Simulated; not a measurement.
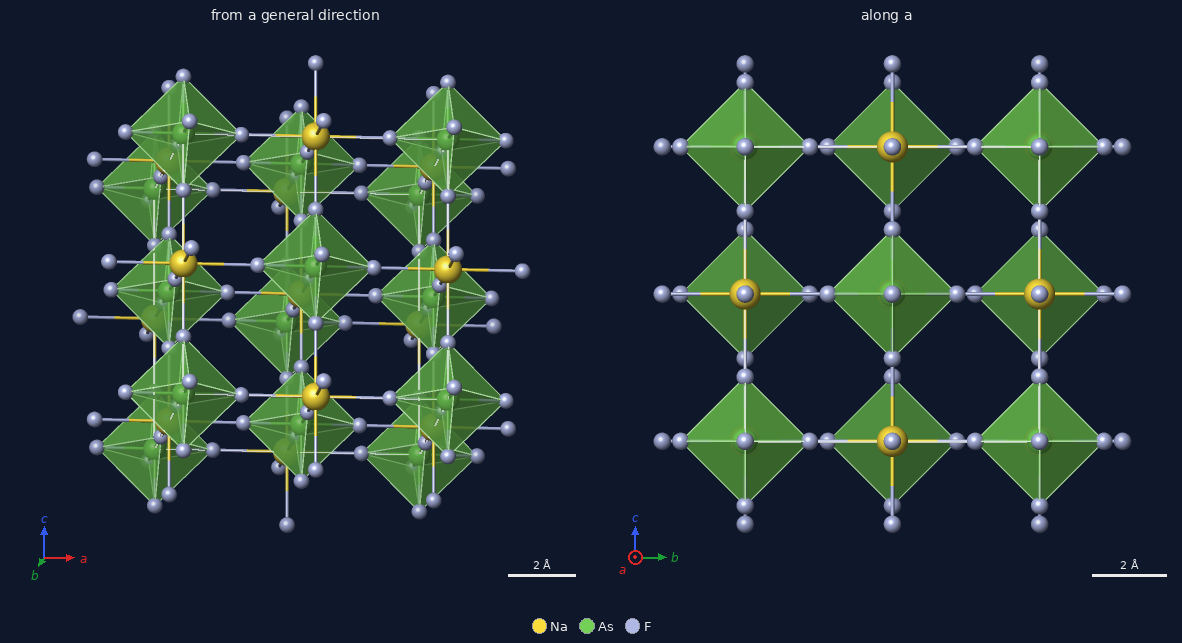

Structure drawing (polyhedral), viewed from a general direction and along the a axis. Lines trace the edges of the conventional unit cell. Some atoms of the next cells are drawn as well.

The composition is NaAsF₆.

Give the coordination environment of As.

Each As has six F in an octahedral arrangement at about 1.7 Å.

How many neighbours does F have, and of what kind?

Each F has one As and one Na in a nearly linear arrangement (about 1.7 Å to As, 2.2 Å to Na).

Does the bonding give isolated units, chains, sheets or a framework?

With all bonds counted the structure is a three-dimensional framework. Leaving out the bonds to Na, what remains is separate AsF6 groups.

Identify the polyhedra and their connectivity.

The polyhedra are AsF6 octahedra; they share no atoms with one another.

Provenance: a structure listed in the Materials Project. Earlier steps of the study may have refined or changed the cell and positions. A calculation with the program used it as input.

At this level of theory the cell isn't at rest (compressed, at 4 GPa), so its distances can differ from those at equilibrium, the more so the softer the solid.

Run time: a run of the PBE single point behind this (8 atoms in its input) took 0.83 s of wall time on 4 threads of Arm Neoverse V1, with a peak memory of 0.43 GiB. Command: `dft run input.yaml --threads 4 --pin off --max-ram 9216MiB --backend cpu --events-out ev --progress --plain --runs-dir out`. The host was shared, and the program was a development build.
